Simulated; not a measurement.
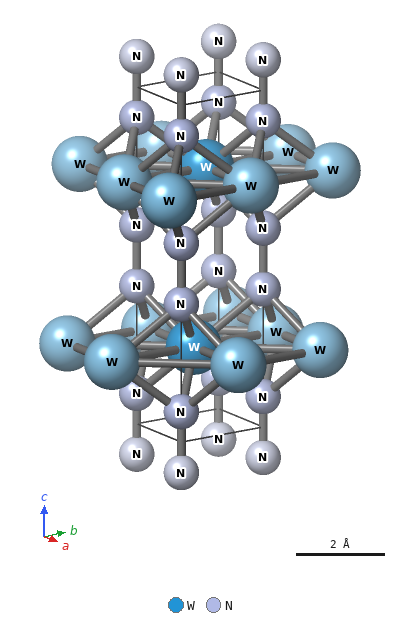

**Figure 1.** The structure as given in the input (ball-and-stick view of the cell of the calculation, seen slightly off an axis; neighbours outside the cell are drawn fainter).

Run report: WN$_{2}$, band-structure calculation

WN$_{2}$ (6 atoms in the cell), computed with DFT PBE, spin-orbit coupling, plane waves, PAW.

The structure derives from a Materials Project entry.

## What the program printed
```
Engine: dft, x86_64-unknown-linux-gnu
Pseudopotentials: kind: paw_fr
Pseudopotential: W, paw_fr, valence charge 14, recommended cutoff 420 eV (normal), W.paw#standard-fr
Pseudopotential: N, paw_fr, valence charge 5, recommended cutoff 420 eV (normal), N.paw#standard-fr
Functional definition: PBE
  parameter kappa = 0.804
  parameter beta = 0.06672455060314922
  exchange = pbe_x(kappa = kappa, mu = beta*pi^2/3)
  correlation = pbe_c(beta = beta)
non-collinear run that drives no moment, with spin-orbit: no starting moment large enough to seed its density (crystal.atoms[].spin), no starting occupations that ask for one, no magnetisation constraint and no magnetic field, so the semilocal B_xc is pinned to zero
Crystal: 6 atoms, lattice volume = 57.927 Å³
Basis set: ecut = 420 eV, 1119 PW (Γ), exchange–correlation on 40×40×108 points (8 copies of the dense FFT grid, shifted against one another)
Bands: 60, of which v1, the nominal top of the filled ones, is band 48 counted from 1 (47 counted from 0)
Symmetry: 24 space group operations + 24 with time reversal
Magnetic group: BNS 194.264 (UNI 1494), of the structure as read, at distance tolerance 3.9e-5 Å
k-points: 57 of 576
Projection manifold: j_resolved (fully-relativistic pseudo-atomic orbitals)
Non-local potential: W, projectors of the file, l = 0: 3, l = 1: 4, l = 2: 4, l = 3: 2
Non-local potential: N, projectors of the file, l = 0: 2, l = 1: 4, l = 2: 2
PAW form: soft (Blöchl's): semilocal exchange-correlation on the pseudo side does not see the compensation charge
PAW one-centre angular grid: W, 590 points (default); XC on 64 Gauss nodes
PAW one-centre angular grid: N, 110 points (default); XC on 64 Gauss nodes
Initial density: superposition of atomic densities (chi_scale 0.1, normalization cell, long waves kept (reshape's long-wave potential 0.00 eV rms))
Initial wavefunctions: pseudopotential atomic-orbital guess
Functional: x = pbe(κ = 0.804, μ = 0.2195149727645171), c = pbe(β = 0.06672455060314922)
SCF iter   1: F=—  HF=-22357.737321 eV  |F-HF|=—  |Δ(HF+E_count)|=         —  Δρ=1.04e-1  dr2=4.67e0  dr2_m=0.00e0 (ungated)  ethr=3.10e-3  |M|=0.00e0 ∫|m|=0.00e0 μB  |m|>n=0.0e0 m-floor=0.0e0 τ_xc=0.0e0  β_m=0.30  ⟨swp⟩=6.0  Hψ=8070  notcnv=0  defer=8
preconditioner: auto → Resta (q_TF=auto, 2.644 Å⁻¹)  ε∞=6.8  [insulator: Δε(μ)=1.170 eV  Ē_g=11.507 eV  σ=0.020 eV  W_gap=1.00  n_scr=24 (ndim 8)  ℏωp=27.6 eV  f_vac=0.000  D(μ)=0.00/eV (n_scr^D=0)  ε∞_Penn≈6.8]
spin=Noncollinear: Resta preconditioning applied to the charge; magnetization (m_x, m_y, m_z) channels mix plain (no charge-response kernel on spin).
SCF iter   2: F=—  HF=-22356.889974 eV  |F-HF|=—  |Δ(HF+E_count)|=   8.47e-1  Δρ=6.35e-2  dr2=1.73e0  dr2_m=0.00e0 (ungated)  ethr=3.10e-3  |M|=0.00e0 ∫|m|=0.00e0 μB  |m|>n=0.0e0 m-floor=0.0e0 τ_xc=0.0e0  β_m=0.49  ⟨swp⟩=2.1  Hψ=2917  notcnv=0  defer=342
SCF iter   3: F=—  HF=-22356.451184 eV  |F-HF|=—  |Δ(HF+E_count)|=   4.39e-1  Δρ=2.20e-2  dr2=2.54e-1  dr2_m=0.00e0 (ungated)  ethr=3.10e-3  |M|=0.00e0 ∫|m|=0.00e0 μB  |m|>n=0.0e0 m-floor=0.0e0 τ_xc=0.0e0  β_m=0.65  ⟨swp⟩=2.0  Hψ=2508  notcnv=0  defer=342
SCF iter   4: F=—  HF=-22356.408160 eV  |F-HF|=—  |Δ(HF+E_count)|=   4.30e-2  Δρ=4.95e-3  dr2=1.14e-2  dr2_m=0.00e0 (ungated)  ethr=5.30e-4  |M|=0.00e0 ∫|m|=0.00e0 μB  |m|>n=0.0e0 m-floor=0.0e0 τ_xc=0.0e0  β_m=0.83  ⟨swp⟩=2.0  Hψ=2736  notcnv=0  defer=338
SCF iter   5: F=—  HF=-22356.412301 eV  |F-HF|=—  |Δ(HF+E_count)|=   4.14e-3  Δρ=8.40e-4  dr2=3.42e-4  dr2_m=0.00e0 (ungated)  ethr=2.37e-5  |M|=0.00e0 ∫|m|=0.00e0 μB  |m|>n=0.0e0 m-floor=0.0e0 τ_xc=0.0e0  β_m=0.91  ⟨swp⟩=2.0  Hψ=2750  notcnv=0  defer=338
SCF iter   6: F=—  HF=-22356.412541 eV  |F-HF|=—  |Δ(HF+E_count)|=   2.39e-4  Δρ=2.17e-4  dr2=1.34e-5  dr2_m=0.00e0 (ungated)  ethr=7.12e-7  |M|=0.00e0 ∫|m|=0.00e0 μB  |m|>n=0.0e0 m-floor=0.0e0 τ_xc=0.0e0  β_m=0.96  ⟨swp⟩=2.0  Hψ=2271  notcnv=0  defer=338
SCF iter   7: F=—  HF=-22356.412568 eV  |F-HF|=—  |Δ(HF+E_count)|=   2.79e-5  Δρ=2.00e-5  dr2=9.88e-8  dr2_m=0.00e0 (ungated)  ethr=2.08e-10  |M|=0.00e0 ∫|m|=0.00e0 μB  |m|>n=0.0e0 m-floor=0.0e0 τ_xc=0.0e0  β_m=0.98  ⟨swp⟩=16.6  Hψ=15739  notcnv=0
SCF iter   8: F=-22356.412569 eV  HF=-22356.412569 eV  |F-HF|=3.12e-9  |Δ(HF+E_count)|=   3.15e-7  Δρ=2.17e-6  dr2=1.40e-9  dr2_m=0.00e0 (ungated)  ethr=2.06e-10  |M|=0.00e0 ∫|m|=0.00e0 μB  |m|>n=0.0e0 m-floor=0.0e0 τ_xc=0.0e0  ⟨swp⟩=6.9  Hψ=10679  notcnv=0
SCF 1 converged in 8 iterations: F = -22356.412569 eV  dr2 = 1.40e-9
  greatest PAW one-centre occupation: 1.000 electrons in one spin orbital (limit 2), on the W atom at site 1 (counted from 0), in its partial waves of l = 0
```

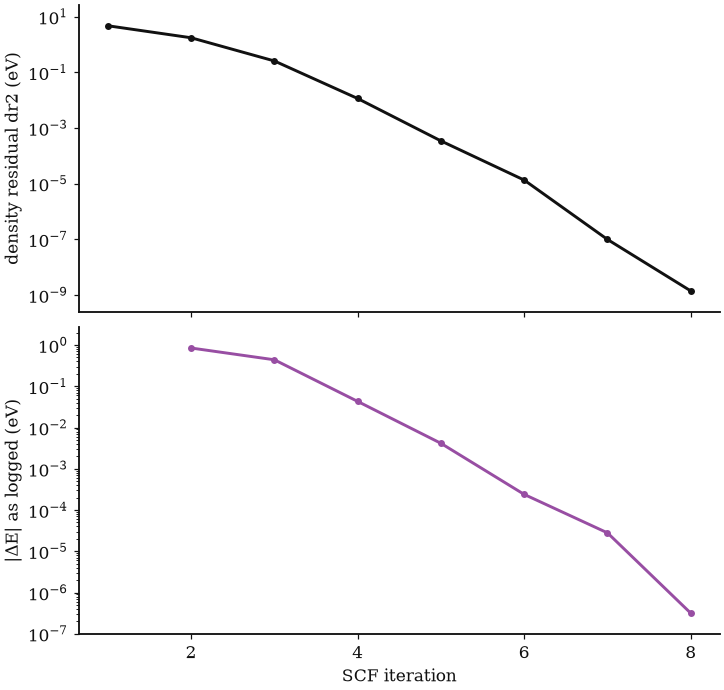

**Figure 2.** Convergence of the self-consistent field: density residual dr2 and size of the energy change against the SCF iteration. The residual falls at every step.

```
NSCF: frozen V_eff on 93 k-points
SCF converged after 8 iterations
Magnetization: |M| = 0.0000 μB,  M = (+0.0000, +0.0000, +0.0000) μB
Absolute magnetization: 0.0000 μB (∫|m|)
  site 0: m = (+0.0000, +0.0000, +0.0000) μB, |m| = 0.0000 μB  (R = 0.87 Å)
  site 1: m = (+0.0000, +0.0000, +0.0000) μB, |m| = 0.0000 μB  (R = 0.87 Å)
  site 2: m = (+0.0000, +0.0000, +0.0000) μB, |m| = 0.0000 μB  (R = 0.58 Å)
  site 3: m = (+0.0000, +0.0000, +0.0000) μB, |m| = 0.0000 μB  (R = 0.58 Å)
  site 4: m = (+0.0000, +0.0000, +0.0000) μB, |m| = 0.0000 μB  (R = 0.58 Å)
  site 5: m = (+0.0000, +0.0000, +0.0000) μB, |m| = 0.0000 μB  (R = 0.58 Å)
Free energy (F): -22356.412569 eV
Harris-Foulkes:  -22356.412569 eV  (|F-HF|=3.12e-9)
Internal energy: -22356.412569 eV  (E = F + TS)
E sigma→0 (E₀):  -22356.412569 eV
Fermi energy:    18.042945 eV
--- Per-component energies (eV) ---
  E_band       = -187.323184
  E_kinetic    = 1429.956199
  E_local      = -2131.788860  (includes V_loc(G=0)·N_el)
  E_nonlocal   = 170.187327
  E_hartree    = 725.419193
  E_xc         = -773.847116
  E_vxc        = -783.324063  (∫ρ·V_xc dr)
  E_paw        = -17674.746874  (= ΣΔE_a)
  E_vpaw       = -323.192992  (= ΣTr[D̂ρ^β])
  E_aug_tail   = 0.000280  (compensation charges beyond the density's cutoff)
  E_ewald      = -4101.592719
  E_smearing   = -0.000000  (= −TS)
  E_closure    = -0.000000  (closes the sum)
  Σ components = -22356.412569   (vs F -22356.412569, Δ=0.00e0)
--- Forces (eV/Å), atoms counted from 1 ---
  atom   1  W      0.00000000     0.00000000     0.00000000
  atom   2  W      0.00000000    -0.00000000     0.00000000
  atom   3  N      0.00000000     0.00000000    -0.00098930
  atom   4  N      0.00000000    -0.00000000     0.00098930
  atom   5  N      0.00000000    -0.00000000    -0.00098930
  atom   6  N     -0.00000000     0.00000000     0.00098930
  max |Σ_I F_I| component: 4.16e-17 eV/Å
--- Stress (GPa, compression-positive) ---
       -0.247631       0.000000       0.000000
       -0.000000      -0.247631       0.000000
        0.000000       0.000000      -0.185751
  P = ⅓ Tr σ = -0.2270 GPa (-2.270 kbar)
--- Band table (eV; the first three rows and the last of 57) ---
  k-point 0: bands = ["-57.0266", "-57.0266", "-57.0264", "-57.0264", "-28.3688", "-28.3688", "-28.3652", "-28.3652", "-18.6893", "-18.6893", "-18.6540", "-18.6540", "-18.4421", "-18.4421", "-18.4419", "-18.4419", "-3.2434", "-3.2434", "-2.2509", "-2.2509", "1.7250", "1.7250", "5.6051", "5.6051", "6.3542", "6.3542", "11.3518", "11.3518", "11.4744", "11.4744", "11.7468", "11.7468", "12.4157", "12.4157", "12.4815", "12.4815", "13.0547", "13.0547", "13.3642", "13.3642", "14.3094", "14.3094", "15.2876", "15.2876", "15.4898", "15.4898", "16.5527", "16.5527", "18.6276", "18.6276", "19.1043", "19.1043", "20.1502", "20.1502", "20.5397", "20.5397", "20.9817", "20.9817", "21.4120", "21.4120"]
  k-point 1: bands = ["-57.0266", "-57.0266", "-57.0264", "-57.0264", "-28.3683", "-28.3683", "-28.3657", "-28.3657", "-18.6842", "-18.6842", "-18.6592", "-18.6592", "-18.4420", "-18.4420", "-18.4420", "-18.4420", "-3.1289", "-3.1289", "-2.4411", "-2.4411", "2.1179", "2.1179", "4.4110", "4.4110", "7.6647", "7.6647", "10.8876", "10.8876", "11.4373", "11.4373", "11.5554", "11.5554", "12.1037", "12.1037", "12.1560", "12.1560", "13.5751", "13.5751", "13.7437", "13.7437", "14.9554", "14.9554", "15.0335", "15.0335", "15.1362", "15.1362", "16.3854", "16.3854", "18.9383", "18.9383", "19.2628", "19.2628", "19.9859", "19.9859", "20.2263", "20.2263", "21.0308", "21.0308", "21.5699", "21.5699"]
  k-point 2: bands = ["-57.0265", "-57.0265", "-57.0265", "-57.0265", "-28.3670", "-28.3670", "-28.3670", "-28.3670", "-18.6717", "-18.6717", "-18.6717", "-18.6717", "-18.4420", "-18.4420", "-18.4420", "-18.4420", "-2.8199", "-2.8199", "-2.8199", "-2.8199", "3.1034", "3.1034", "3.1034", "3.1034", "9.3238", "9.3238", "9.3238", "9.3238", "11.6924", "11.6924", "11.6924", "11.6924", "11.7936", "11.7936", "11.7936", "11.7936", "14.3791", "14.3791", "14.3791", "14.3791", "14.4248", "14.4248", "14.4248", "14.4248", "15.8466", "15.8466", "15.8466", "15.8466", "19.5854", "19.5854", "19.5854", "19.5854", "19.6211", "19.6211", "19.6211", "19.6211", "21.2912", "21.2912", "21.2912", "21.2912"]
  k-point 56: bands = ["-56.9643", "-56.9643", "-56.9643", "-56.9643", "-28.5669", "-28.5669", "-28.5363", "-28.5363", "-19.2145", "-19.2145", "-19.0689", "-19.0689", "-18.7611", "-18.7611", "-18.7127", "-18.7127", "-1.8452", "-1.8452", "-1.7698", "-1.7698", "4.1148", "4.1148", "4.3818", "4.3818", "9.0305", "9.0305", "9.0642", "9.0642", "9.1176", "9.1176", "9.2309", "9.2309", "10.6515", "10.6515", "10.9427", "10.9427", "12.7303", "12.7303", "12.7817", "12.7817", "14.8663", "14.8663", "15.0068", "15.0068", "17.1730", "17.1730", "17.4953", "17.4953", "18.9883", "18.9883", "19.0246", "19.0246", "20.2032", "20.2032", "20.7113", "20.7113", "22.7817", "22.7817", "23.1937", "23.1937"]
--- Löwdin populations: 6 sites ---
  site symbol       q [e]
     0      W     13.0492
     1      W     13.0492
     2      N      5.4122
     3      N      5.4122
     4      N      5.4122
     5      N      5.4122
  spilling = 0.005272 (of n_electrons = 48.000000)
```

## File populations.tsv
```
# site	symbol	l	j	q
# orbitals = lowdin
# n_electrons = 48.000000
# spilling = 0.005272
0	W	0_5S	0.5	1.965874
0	W	0_6S	0.5	0.507024
0	W	1_5P	0.5	1.996626
0	W	1_5P	1.5	3.990504
0	W	2_5D	1.5	1.943458
0	W	2_5D	2.5	2.645663
1	W	0_5S	0.5	1.965874
1	W	0_6S	0.5	0.507024
1	W	1_5P	0.5	1.996626
1	W	1_5P	1.5	3.990504
1	W	2_5D	1.5	1.943458
1	W	2_5D	2.5	2.645663
2	N	0_2S	0.5	1.419625
2	N	1_2P	0.5	1.340165
2	N	1_2P	1.5	2.652371
3	N	0_2S	0.5	1.419625
3	N	1_2P	0.5	1.340165
3	N	1_2P	1.5	2.652371
4	N	0_2S	0.5	1.419625
4	N	1_2P	0.5	1.340165
4	N	1_2P	1.5	2.652371
5	N	0_2S	0.5	1.419625
5	N	1_2P	0.5	1.340165
5	N	1_2P	1.5	2.652371
```

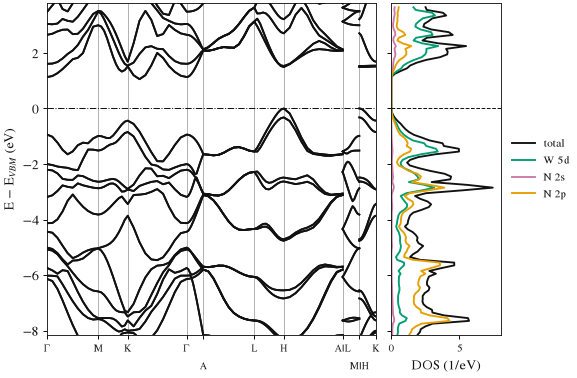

**Figure 3.** Band structure along Γ–M–K–Γ–A–L–H–A|L–M|H–K and density of states (projected on Löwdin-orthogonalised atomic shells), with energies from the valence-band top. There is a gap of 1.06 eV on this path, indirect, from H to between K and Γ.

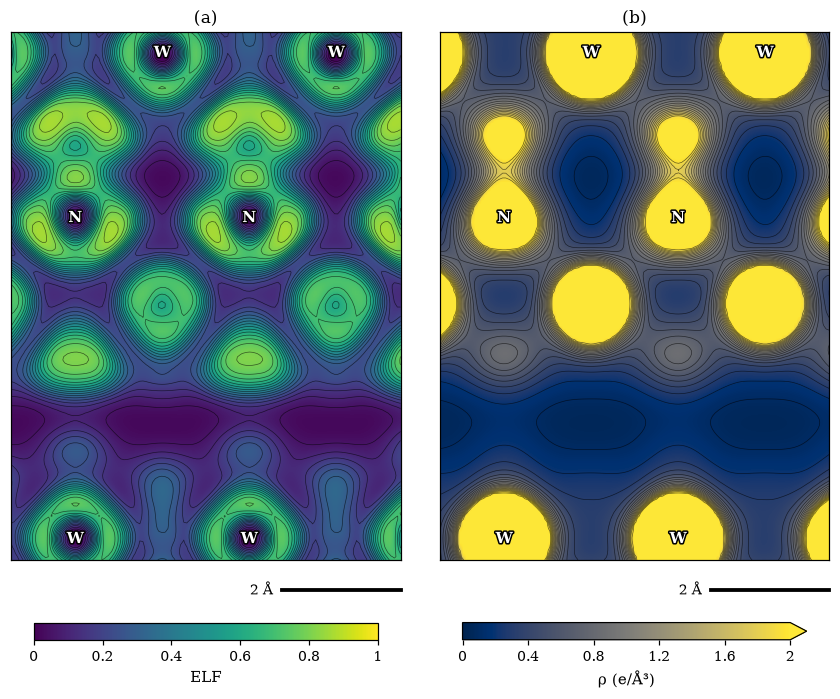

**Figure 4.** (a) ELF; (b) valence pseudo-density on the (101) plane of the conventional cell. Atoms in the plane: W and N. W–W (2.93 Å): ρ at the midpoint is about 0.32 e/Å³; the ELF is about 0.30 at the midpoint. Away from the nuclei the density in this plane falls to 0.06 e/Å³ at its lowest. The strong features right at W lie inside the PAW spheres (semicore, d or f shells) and say nothing about bonding. In a PAW calculation such maps are meaningful between the atoms, not at the nuclei.

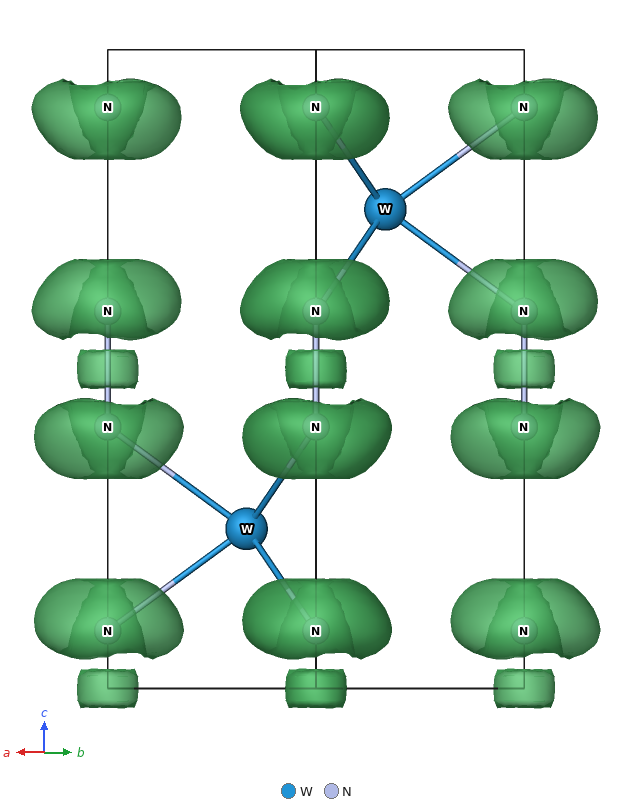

**Figure 5.** Isosurface of the ELF at 0.7 (green), seen along [110]. Core shells and regions of very low density are left out. Sticks mark near contacts. The outline is the cell set on symmetry axes. Values along some short contacts: N–N (1.41 Å): the ELF peaks at about 0.85 between the atoms (a covalent bond). W–N (2.10 Å): the ELF is about 0.25 at the midpoint.

This output came from the following input.

## Input
```yaml
crystal:
  lattice:
    - [2.931002378, 0.0, 0.0]
    - [-1.465501189, 2.5383225179, 0.0]
    - [0.0, 0.0, 7.7860785287]
  atoms:
    - { symbol: W, position: [0.3333333333, 0.6666666667, 0.75] }
    - { symbol: W, position: [0.6666666667, 0.3333333333, 0.25] }
    - { symbol: "N", position: [0.0, 0.0, 0.9096526722] }
    - { symbol: "N", position: [0.0, 0.0, 0.0903473278] }
    - { symbol: "N", position: [0.0, 0.0, 0.4096526722] }
    - { symbol: "N", position: [0.0, 0.0, 0.5903473278] }
basis:
  ecutwfc: 420
kpoints:
  mp_grid: { grid: [12, 12, 4] }
  band_path:
    path:
      - [[0.0, 0.0, 0.0], [0.5, 0.0, 0.0], [0.33333333, 0.33333333, 0.0], [0.0, 0.0, 0.0], [0.0, 0.0, 0.5], [0.5, 0.0, 0.5], [0.33333333, 0.33333333, 0.5], [0.0, 0.0, 0.5]]
      - [[0.5, 0.0, 0.5], [0.5, 0.0, 0.0]]
      - [[0.33333333, 0.33333333, 0.5], [0.33333333, 0.33333333, 0.0]]
    npoints: 10
hamiltonian:
  xc: pbe
scf:
  occupations: { method: gaussian, width: 0.02 }
output:
  forces: true
  stress: true
  eigenvalues: true
  populations: true
  dos: { projected: true, de: 0.02 }
  bader: false
  write_density: true
  write_potential: true
  elf: true
  volumetric_format: npy
magnetization:
  noncollinear: true
  spin_orbit: true
```

Launch command:
```bash
dft run input.yaml --threads 1 --pin off --max-ram 2560MiB --backend cpu --events-out ev --progress --plain --runs-dir out
```

## Key numbers

```csv
quantity,value
outcome,converged
space group (tolerance 0.01 Å),P6₃/mmc (194)
electrons treated,48
free energy,−22356.4126 eV
Fermi energy,18.043 eV
gap on the k-point mesh,1.10 eV
gap on the band path,1.06 eV
net moment of the cell,0.00 μB
integrated absolute moment,0.00 μB
pressure,−0.23 GPa
largest force (length of the vector),0.001 eV/Å
hardware,"1 thread of Intel Xeon @ 2.70GHz, 189 GiB of memory available, shared host"
wall time,1.8 min
peak memory,0.71 GiB
```
